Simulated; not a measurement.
System: zincblende CdS, space group F-43m (No. 216), 2 atoms in the primitive cell, in a cell relaxed beforehand; cubic a = 5.825 Å. Here all lengths are changed by ±0.5 %, and the atoms are carried along without relaxing. Level of theory: PBEsol, built-in PAW set, spin-orbit coupling, no magnetisation, 6×6×6 k mesh, 420 eV cutoff.

Unstrained, the conduction levels that are followed lie 1.00 eV (Γ), 2.87 eV (L) and 3.37 eV (X) above the valence top at Γ.

**How will the band edges respond?**

For each 1 % of strain: −61 meV at Γ, −41 meV at L and +52 meV at X. Over dlnV = 3 % that gives deformation potentials of −2.0 eV at Γ, −1.4 eV at L and +1.7 eV at X, against the valence top.

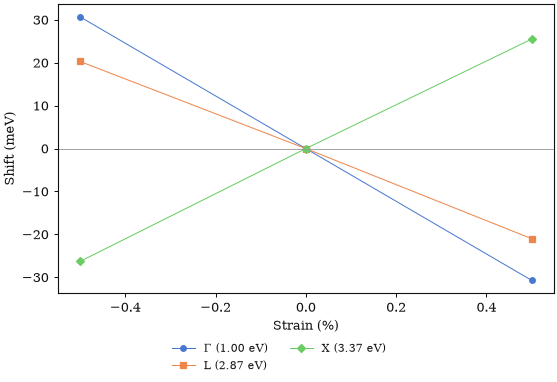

Shifts of the lowest conduction level at the points named, against the centre of the valence top at Γ (unstrained energies in the legend).

The PAW data sets were made with another functional. LDA, GGA and most meta-GGA functionals understate gaps. The usual form of CdS is wurtzite, though both occur.

Run times: 3 timed runs behind this (inputs of 2 atoms) took 9.7 to 9.8 s of wall time each, on one thread of Arm Neoverse V2. Launch command: `dft run input.yaml --threads 1 --pin off --max-ram 3072MiB --backend cpu --events-out ev --progress --plain --runs-dir out`. The hosts were shared with other jobs. The program was a development build.
